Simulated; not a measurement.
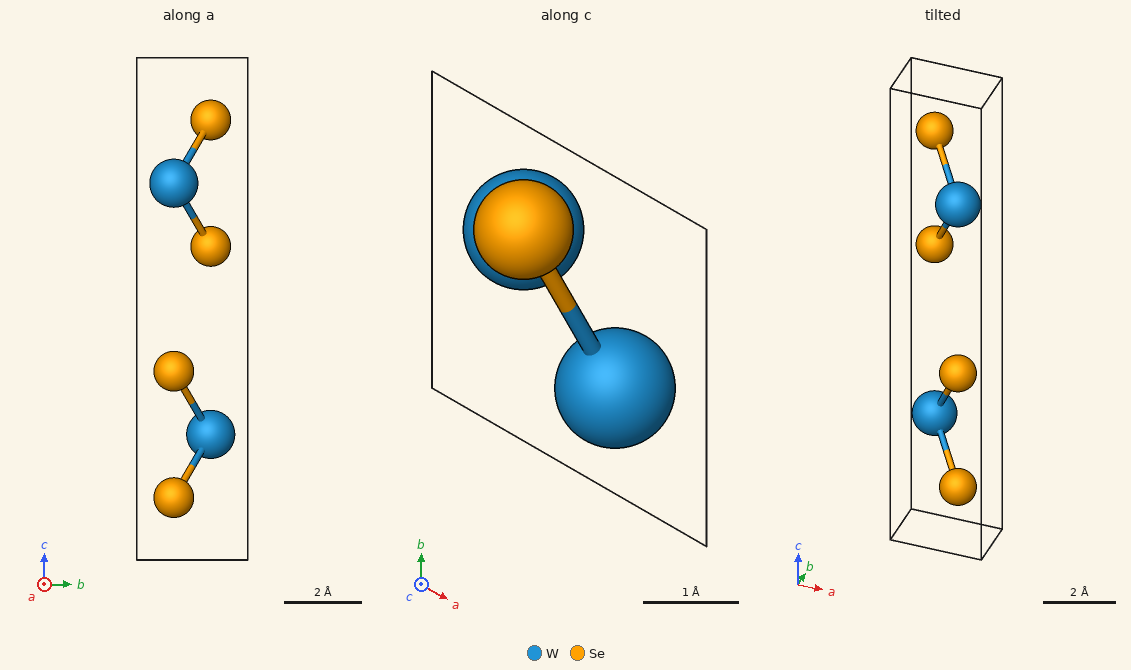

Drawn in the ball-and-stick manner and seen along the a axis, along the c axis and slightly off an axis. The edges of the conventional unit cell are marked.

Bonding distances used: Se–W up to 3.20 Å (cut-off distances).

Question: Work out the formula from the picture.

Answer: WSe2. The cell holds 2 W, 4 Se, counting shared atoms by their share.

Question: Give the crystal system and centring.

Answer: Primitive hexagonal.

Question: Determine the space group.

Answer: P6_3/mmc (No. 194), with W on 2c and Se on 4f.

Question: Identify the structure type.

Answer: 2H molybdenite (MoS₂) type.

Question: In how many dimensions do the bonds extend?

Answer: The bonds build WSe2 layers parallel to (001).

It goes back to a structure listed in the Materials Project. It was relaxed with DFT PBEsol, scalar-relativistic, plane waves, PAW under a constraint or pressure on the cell, so some stress remains.

Time and hardware: the PBEsol cell relaxation behind this (6 atoms in its input) needed 1.8 min of wall time on one thread of Intel Xeon at 2.5 GHz (Skylake/Cascade Lake), with a peak memory of 0.55 GiB. The host was shared, and the program was a development build.
